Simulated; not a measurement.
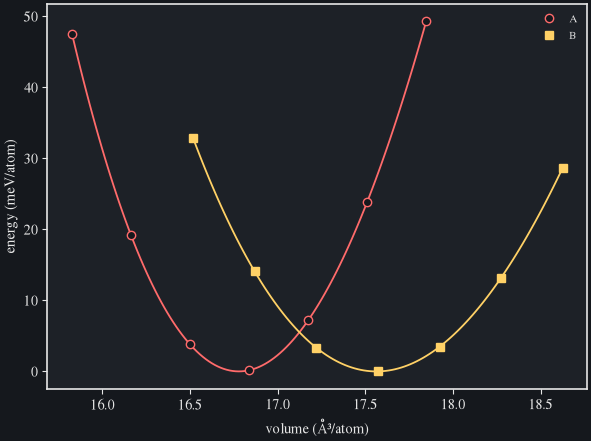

The figure compares two calculations of the energy against volume, each curve from its own zero. The first is for TaTi, space group Cmmm (No. 65).

The cell holds 2 atoms.

Calculation: all-electron LAPW DFT, no spin polarisation; energies at scaled volumes of the given cell, shape and fractions fixed, counted from the fit's minimum, third-order Birch-Murnaghan fit. Level: r2SCAN.

- k mesh: 10×10×6
- occupations: Fermi–Dirac
- smearing width: 0.05 eV
- potentials: all electron LAPW, scalar relativistic
- program settings: basis error eV/atom 0.001

In the second, Ti is replaced by W on all its sites, which gives TaW in the same structure.

### Which of A and B is the second calculation, and what did the change do?

A. The equilibrium volume falls from 17.56 to 16.78 Å³/atom (−4.4 %) and the bulk modulus rises from 155 to 257 GPa (+66 %).

For both, limits of the calculation: the atomic fractions, and in a volume scan the shape, are frozen while scaling, which makes layered, chain and framework solids too stiff.

V0 and the bulk modulus come from third-order Birch–Murnaghan fits.

Of two timed runs behind this (r2SCAN equation of state; inputs of 2 atoms), the shorter needed 5.2 min of wall time and the longer 6.9 min, on one thread of Arm Neoverse V2 or Intel Xeon Platinum 8375C (Ice Lake). The hosts were shared, and the program was a development build.
